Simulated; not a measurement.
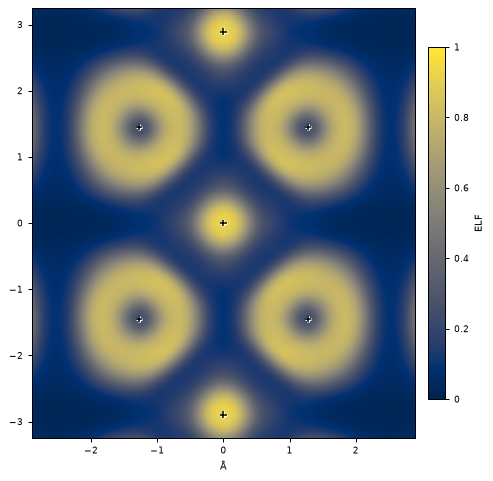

The electron localisation function on a plane through atoms (crosses mark nuclei in the plane).

Level of theory: DFT PBEsol, scalar-relativistic, plane waves, PAW.

Candidates:
A. H4CSN2, a = 7.96 Å, b = 8.43 Å, c = 6.42 Å, α = 90.00°, β = 90.00°, γ = 90.00°. Space group Pnma; changed on purpose from its base cell (volume × 0.97, shape and atoms relaxed).
B. CuO, a = 4.08 Å, b = 4.10 Å, c = 5.09 Å, α = 90.01°, β = 90.00°, γ = 90.00°. Space group Cccm; computed without spin polarisation.
C. ZrSe3, a = 5.35 Å, b = 3.72 Å, c = 9.50 Å, α = 90.00°, β = 97.33°, γ = 90.00°. Space group P2₁/m.

Which system is this?

Candidate B: CuO on the (110) plane of the conventional cell, which holds Cu and O. Cu–O (1.93 Å): the ELF peaks at about 0.85 in the valence shell of O, 0.6 Å from its nucleus, and is about 0.20 at the midpoint (no localised pair shows between them).

Run times: 3 timed runs behind this (inputs of 4 to 32 atoms) took 60 s to 4.2 min of wall time each, on 4 to 8 threads of AMD EPYC (Zen 3) or Arm Neoverse V2. The hosts were shared, so the times are rough. The program was a development build.
